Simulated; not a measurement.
## Electronic structure of Zr$_{7}$CoO$_{16}$ (cell with a defect) in real space

Input

```
crystal:
  lattice:
    - [-5.1158283606, 5.1158283606, 0.0]
    - [-5.1158283606, 0.0, 5.1158283606]
    - [0.0, 5.1158283606, 5.1158283606]
  atoms:
    - { symbol: Co, position: [1.0018451221, 0.999123977, 0.4912480282], spin: 3.0 }
    - { symbol: Zr, position: [0.5, 1.0, 0.5] }
    - { symbol: Zr, position: [1.0, 0.5, 0.5] }
    - { symbol: Zr, position: [1.0, 1.0, 0.0] }
    - { symbol: Zr, position: [0.5, 0.5, 0.5] }
    - { symbol: Zr, position: [0.5, 1.0, 0.0] }
    - { symbol: Zr, position: [1.0, 0.5, 0.0] }
    - { symbol: Zr, position: [0.5, 0.5, 0.0] }
    - { symbol: O, position: [0.872541411, 0.8752163545, 0.3777151921] }
    - { symbol: O, position: [0.3790804433, 0.8681490186, 0.3705079712] }
    - { symbol: O, position: [0.8895027769, 0.371902142, 0.3776459042] }
    - { symbol: O, position: [0.8683654033, 0.8674125242, 0.8929071878] }
    - { symbol: O, position: [0.375, 0.375, 0.375] }
    - { symbol: O, position: [0.375, 0.875, 0.875] }
    - { symbol: O, position: [0.875, 0.375, 0.875] }
    - { symbol: O, position: [0.375, 0.375, 0.875] }
    - { symbol: O, position: [0.625, 0.625, 0.125] }
    - { symbol: O, position: [0.125, 0.625, 0.125] }
    - { symbol: O, position: [0.625, 0.125, 0.125] }
    - { symbol: O, position: [0.625, 0.625, 0.625] }
    - { symbol: O, position: [0.1286004858, 0.1237883048, 0.116793549] }
    - { symbol: O, position: [0.1253174621, 0.6218615861, 0.6222655382] }
    - { symbol: O, position: [0.631273598, 0.1229423127, 0.6255644104] }
    - { symbol: O, position: [0.1207160089, 0.1246477259, 0.6266011994] }
  host:
    lattice:
      - [0.0, 2.5579141803, 2.5579141803]
      - [2.5579141803, 0.0, 2.5579141803]
      - [2.5579141803, 2.5579141803, 0.0]
    atoms:
      - { symbol: Zr, position: [0.0, 0.0, 0.0] }
      - { symbol: O, position: [0.25, 0.25, 0.25] }
      - { symbol: O, position: [0.75, 0.75, 0.75] }
basis:
  ecutwfc: 420
  xc_grid: 2
kpoints:
  mp_grid: { grid: [2, 2, 2], shift: [0.0, 0.0, 0.0] }
hamiltonian:
  xc: pbe
scf:
  occupations: { method: gaussian, width: 0.01 }
output:
  forces: true
  stress: false
  eigenvalues: true
  populations: true
  charged_corrections:
    defect_position: [1.0, 1.0, 0.5]
    epsilon: [[48.3206, 0.0, 0.0], [0.0, 48.3206, 0.0], [0.0, 0.0, 48.3206]]
  write_density: true
  write_potential: true
  elf: true
  volumetric_format: npy
magnetization:
  spin_polarized: true
relax:
  adjacent_minimum: "off"
  f_tol: 0.025
  max_steps: 45
```

Launched as:

```sh
dft run input.yaml --threads 4 --pin off --max-ram 10240MiB --backend cpu --events-out ev --progress --plain --runs-dir out
```

The fields are those of the run's last geometry, not of the input's.

Spin-polarised.

These are results of an electronic-structure code, DFT PBE, scalar-relativistic, plane waves, PAW, not measurements.

Core electrons are frozen (PAW), and the valence fields are smoothed inside the atomic spheres.

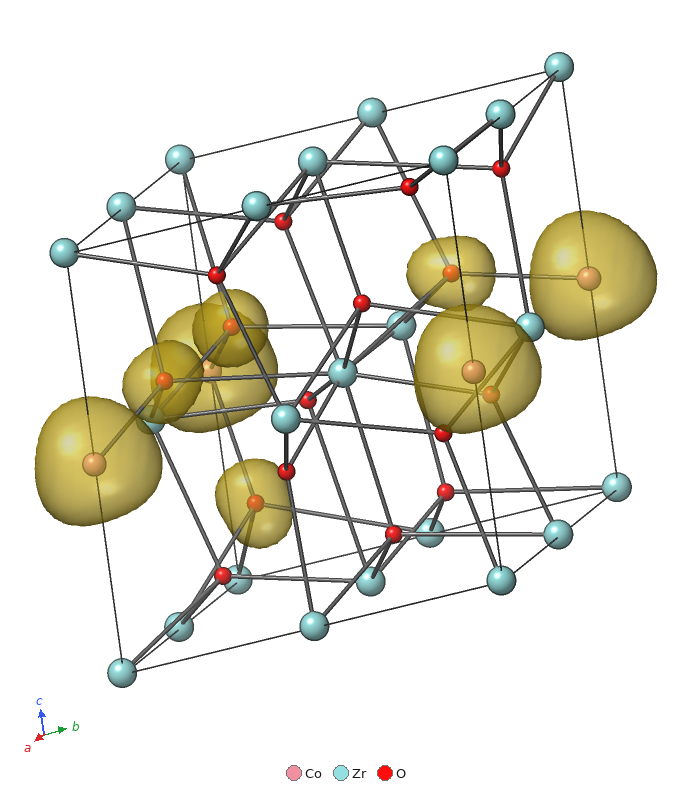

Figure 1. Isosurface of the magnetisation density (up minus down) at +0.15 e/Å³ (yellow), seen at an oblique angle. Sticks mark near contacts.

Question: Where is the spin, and how is it ordered?

Answer: The largest spin moments sit on Co: +2.9 μB in one cell of 24 atoms, with smaller moments on other sites: O (up to +0.30 μB): with much of the spin spread outside that site. The cell of the calculation (24 atoms) carries 5.0 μB of net spin moment.

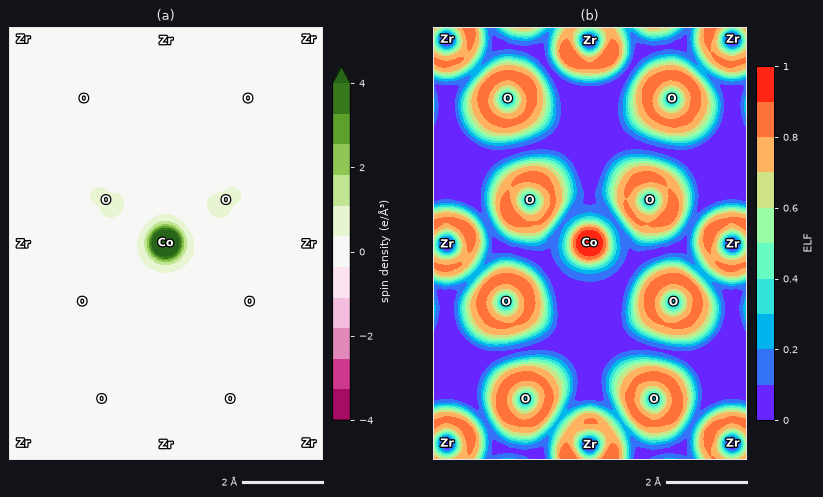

Figure 2. (a) spin density (up minus down); (b) ELF on the (101̄) plane of the calculation cell.

Question: Read the bonding off the picture.

Answer: The section cuts through Co, Zr and O sites. Co–O (1.86 Å): the ELF peaks at about 0.80 in the valence shell of O, 0.6 Å from its nucleus, and is about 0.25 at the midpoint: no shared electron pair shows on this line. Zr–O (1.99 Å): the ELF peaks at about 0.85 in the valence shell of O, 0.6 Å from its nucleus, and drops to about 0.25 between the two atoms; no shared electron pair shows on this line. Zr–O (2.09 Å): the ELF peaks at about 0.85 in the valence shell of O, 0.6 Å from its nucleus, and drops to about 0.25 between the two atoms: no shared electron pair shows on this line. Zr–O (2.15 Å): the ELF peaks at about 0.85 in the valence shell of O, 0.6 Å from its nucleus, and drops to about 0.20 between the two atoms (no localised pair shows between them). Zr–O (2.28 Å): the ELF peaks at about 0.85 in the valence shell of O, 0.7 Å from its nucleus, and drops to about 0.15 between the two atoms; no localised pair shows between them. The features right at Co and Zr lie inside the PAW spheres, where the map follows smoothed inner orbitals and isn't to be read closely.

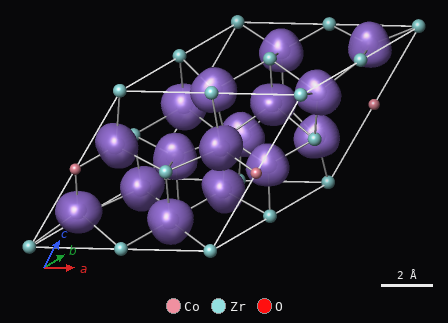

Figure 3. Isosurface of the ELF at 0.65 (purple), seen at an oblique angle. Core shells and regions of very low density are left out. Sticks mark near contacts.

Question: Identify the bonds, lone pairs and shells in this picture.

Answer: At this value the surface marks out 16 regions wrapped around O (the valence shell of each), counted in one cell of 24 atoms. Regions shared between cells count once.

Question: Metal or insulator at this level of theory?

Answer: It is gapped, with a Kohn–Sham gap of 0.65 eV at the computed k-points, an upper bound to the gap of this method.

A run of the PBE relaxation behind this (24 atoms in its input) took 2.8 min of wall time on 4 threads of Arm Neoverse V1, with a peak memory of 1.3 GiB. The machine was shared, and the program was a development build.
